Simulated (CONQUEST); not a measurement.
## A series of single points on InPd

System: InPd (2 atoms in the cell).
Method: Kohn-Sham DFT of a periodic cell, PBE, PseudoDojo NC PBE, no spin polarisation (CONQUEST 1.3).

The 7 runs differ only in the geometry, by an even scaling of the cell at fixed fractional positions. The structure derives from a Materials Project entry.

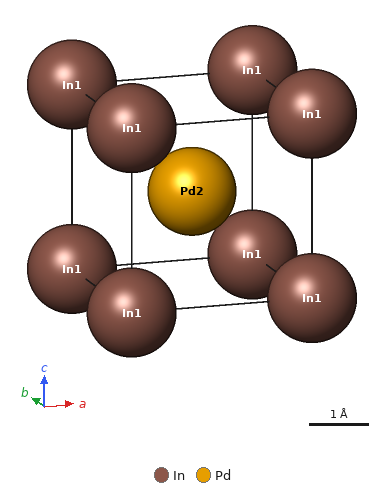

Figure 1. The structure of run 4 (spheres-only view of the cell of the calculation, seen slightly off an axis; atoms are numbered from 1 in the order of the input).

### Input of run 4
```
IO.Title InPd
IO.Coordinates coords.dat
IO.FractionalAtomicCoords T
IO.Iprint 2
IO.Iprint_init 1
General.NumberOfSpecies 2
General.PseudopotentialType hamann
AtomMove.TypeOfRun static
AtomMove.FullStress T
Grid.PointsAlongX 32
Grid.PointsAlongY 32
Grid.PointsAlongZ 32
DM.SolutionMethod diagon
Diag.MPMesh T
Diag.GammaCentred T
Diag.MPMeshX 8
Diag.MPMeshY 8
Diag.MPMeshZ 8
Diag.kT 0.00183747
minE.SCTolerance 1e-6
SC.MaxIters 100
IO.AtomChargeOutput T
%block ChemicalSpeciesLabel
1 114.820 In
2 106.420 Pd
%endblock
```

Command:
```bash
Conquest
```

Lattice vectors (Å) and fractional positions of run 4:
```
   3.271885    0.000000    0.000000
   0.000000    3.271885    0.000000
   0.000000    0.000000    3.271885
In  0.000000  0.000000  0.000000
Pd  0.500000  0.500000  0.500000
```

Run 5 has the same physical settings and fractional positions; its lattice vectors (Å) are:
```
   3.293554    0.000000    0.000000
   0.000000    3.293554    0.000000
   0.000000    0.000000    3.293554
```

### Results, with one run withheld

| run | volume per atom (Å³) | free energy per atom, from the lowest run given (meV) | pressure (GPa) |
| --- | --- | --- | --- |
| 1 | 16.462 | 76.68 | 15.22 |
| 2 | 16.813 | 47.99 | 11.39 |
| 3 | 17.163 | 26.01 | 8.53 |
| 4 | 17.513 | 11.82 | 4.97 |
| 5 | 17.863 | ? | ? |
| 6 | 18.214 | 0.00 | 0.20 |
| 7 | 18.564 | 1.66 | −1.47 |

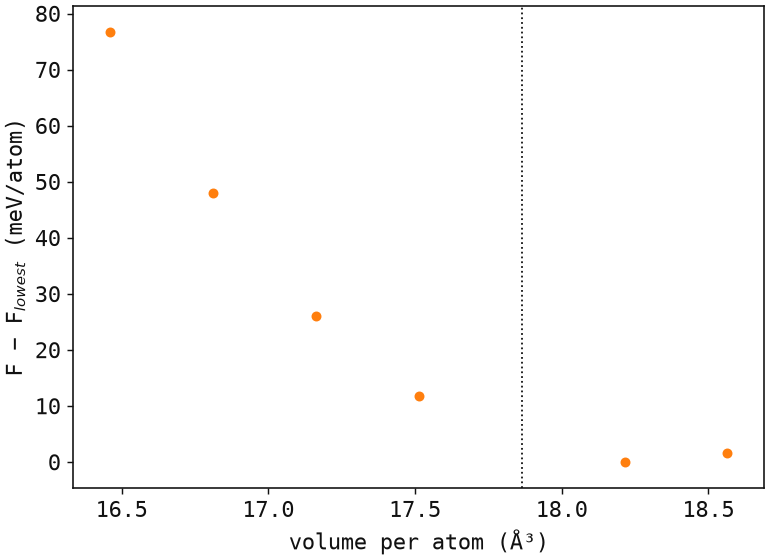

Figure 2. Free energy per atom of the runs given; the dotted line marks run 5.

Estimate the energy of run 5 from the others.

A cubic polynomial in V^(−2/3) (the Birch–Murnaghan form), fitted to the 6 runs given, misses them by at most 0.32 meV per atom. With x = V^(−2/3) − 0.14876 Å⁻², it reads F = 14.639 + 6509.3 x + 7.2786e+05 x² + 1.7273e+06 x³ (meV per atom). At run 5 it gives 3.13 meV per atom, and the run itself gives 3.22. The slope of the fit gives a pressure −dF/dV of 2.64 GPa there, and the run prints 3.09 GPa. The two needn't agree exactly: the fit is approximate, and the printed stress carries an error of its own. The fit has its minimum at 18.259 Å³ per atom, where V d²F/dV² gives 114 GPa: the bulk modulus at this level, since symmetry fixes the shape and the positions.

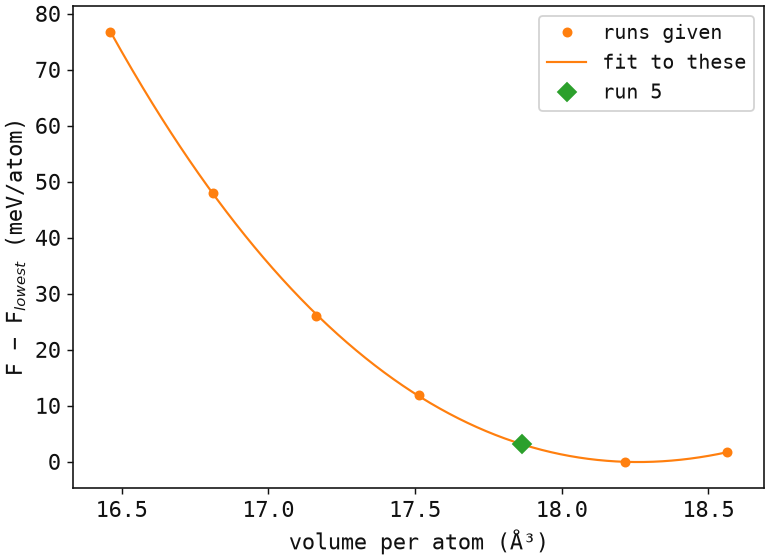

Figure 3. The fit and the withheld run.

### Some lines of the output (run 5)
```
[...]
          DFT Total Energy                 :      -201.971474350621804 Ha
          Free Energy (E-TS)               :      -201.972857837351143 Ha
          DFT Total Energy                 :      -201.971604603345838 Ha
          Free Energy (E-TS)               :      -201.972626085828153 Ha
          DFT Total Energy                 :      -201.972222140980818 Ha
          Free Energy (E-TS)               :      -201.972612563700380 Ha
          DFT Total Energy                 :      -201.972237483773085 Ha
          Free Energy (E-TS)               :      -201.972612513163540 Ha
          DFT Total Energy                 :      -201.972237680377560 Ha
          Free Energy (E-TS)               :      -201.972612930805525 Ha
          DFT Total Energy                 :      -201.972238089202619 Ha
      | Free Energy as E-TS      =      -201.972612930805525 Ha
      |* DFT total energy        =      -201.972238089202619 Ha
    force: Average pressure:      3.08628208 GPa
```

Notes: Also noted for this run: readDiagInfo: matrix size is a prime number 37; readDiagInfo: prime: set block_size_c = block_size_r = 1. With a small basis of atomic orbitals these values can differ much from converged plane-wave results.

Run times: 7 timed runs behind this (PBE equation of state) needed 76 to 86 s of wall time each (median 77 s), on one thread of Intel Xeon Platinum 8488C (Sapphire Rapids). The hosts were shared with other jobs, which can slow a run.
